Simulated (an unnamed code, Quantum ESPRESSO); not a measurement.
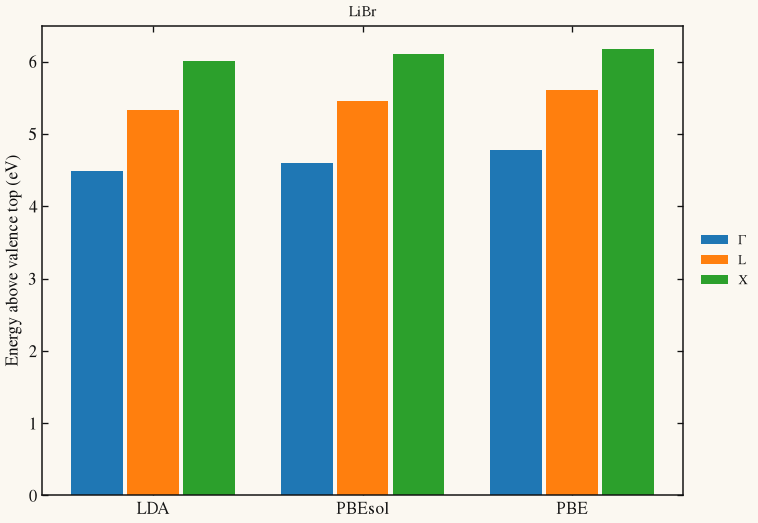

Lowest conduction level at each named k point, counted from the valence-band top at Γ, by several methods on one cell of rocksalt LiBr, space group Fm-3m, 2 atoms in the primitive cell; cubic a = 5.574 Å. All runs are without spin-orbit coupling and carry no moments.

| method | program | Γ (eV) | L (eV) | X (eV) |
| --- | --- | --- | --- | --- |
| LDA | Quantum ESPRESSO | 4.48 | 5.33 | 6.01 |
| PBEsol | Quantum ESPRESSO | 4.60 | 5.45 | 6.10 |
| PBE | Quantum ESPRESSO | 4.77 | 5.61 | 6.18 |

**What does r2SCAN give? It was run as: r2SCAN with D4 dispersion, unnamed-code PAW earlier set, 8×8×8 k mesh, 780 eV cutoff, fixed occupations (unnamed code).**

A meta-GGA of this kind opens the gap over the LDA and GGA values shown, the highest of which is 4.77 eV (PBE) at Γ. r2SCAN gives 5.64 eV at Γ, 6.38 eV at L and 6.95 eV at X, which is +0.87 eV from PBE at Γ.

**How do the methods rank at Γ?**

From low to high: LDA 4.48, PBEsol 4.60, PBE 4.77, r2SCAN 5.64 eV.

**Do the methods agree on which of these conduction levels is lowest?**

Yes: all put it at Γ.

Settings. LDA: GBRV 1.5 LDA, 8×8×8 k mesh, 612 eV cutoff, Fermi-Dirac smearing of 0.05 eV (Quantum ESPRESSO 7.5). PBEsol: GBRV 1.5 PBEsol, 8×8×8 k mesh, 612 eV cutoff, Fermi-Dirac smearing of 0.05 eV (Quantum ESPRESSO 7.5). PBE: SSSP 1.3 efficiency PBE, 8×8×8 k mesh, 748 eV cutoff, Fermi-Dirac smearing of 0.05 eV (Quantum ESPRESSO 7.5).

These are four of the 5 methods that were run on this cell. The runs come from different programs, which adds differences of its own. Spin-orbit coupling is left out, which matters for Br. LDA, GGA and most meta-GGA functionals understate gaps. r2SCAN: the PAW data sets were made with another functional.

Wall times with 2 atoms in the input: unnamed code, 67 s on one thread. Each time covers all that its run computed. The hosts were shared, so the times are rough. The unnamed code was a development build.
